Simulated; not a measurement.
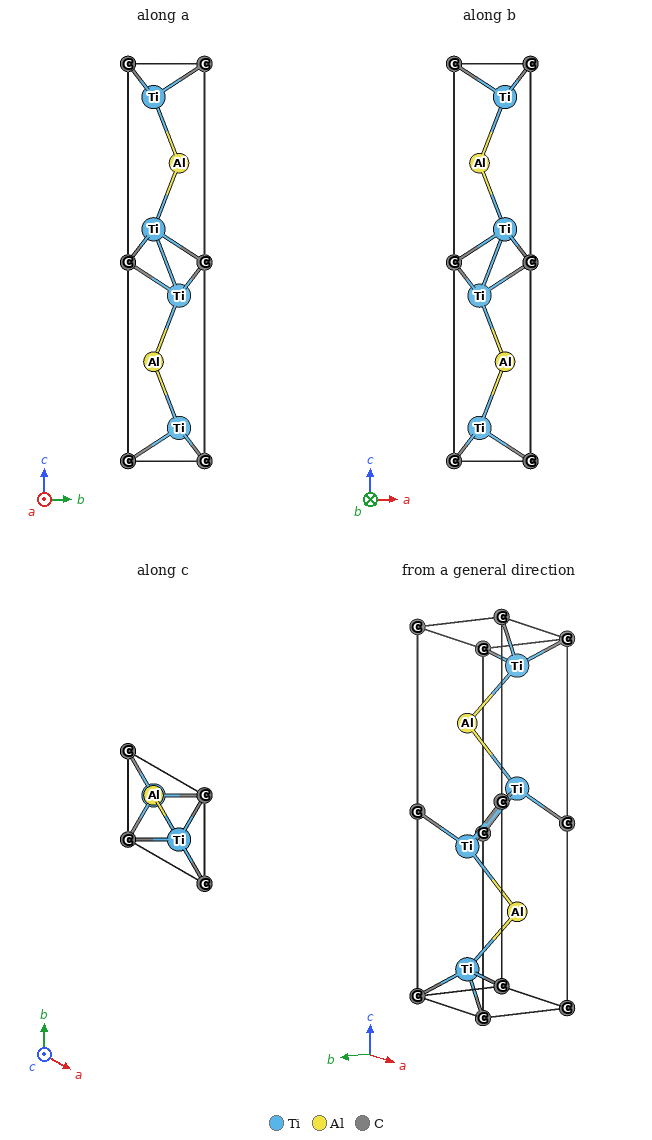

View along the a axis, along the b axis, along the c axis and from a general direction, drawn as a ball-and-stick model. The frame is the conventional unit cell; atoms at its boundary are shown with their periodic copies.

Q: What is the chemical formula?

A: Ti2AlC. The cell holds 4 Ti, 2 Al, 2 C, counting shared atoms by their share.

Q: Which of the Bravais lattices applies?

A: Primitive hexagonal.

Q: What space-group symmetry does the structure have?

A: P6_3/mmc (No. 194), with Ti on 4f, Al on 2d and C on 2a.

Q: How do the bonded atoms link up through the crystal?

A: The bonds build a three-dimensional framework.

The cell started as a structure listed in the Materials Project. Earlier steps of the study, as a rule a relaxation of our own, may have changed the cell and positions, so they can lie some per cent off the listed ones. A calculation with the program used it as input.

Run time: a run of the PBEsol phonon calculation behind this needed 1.9 min (wall time) on 2 threads of AMD EPYC 9R45 (Zen 5), with a peak memory of 2.7 GiB. The host was shared, and the program was a development build.
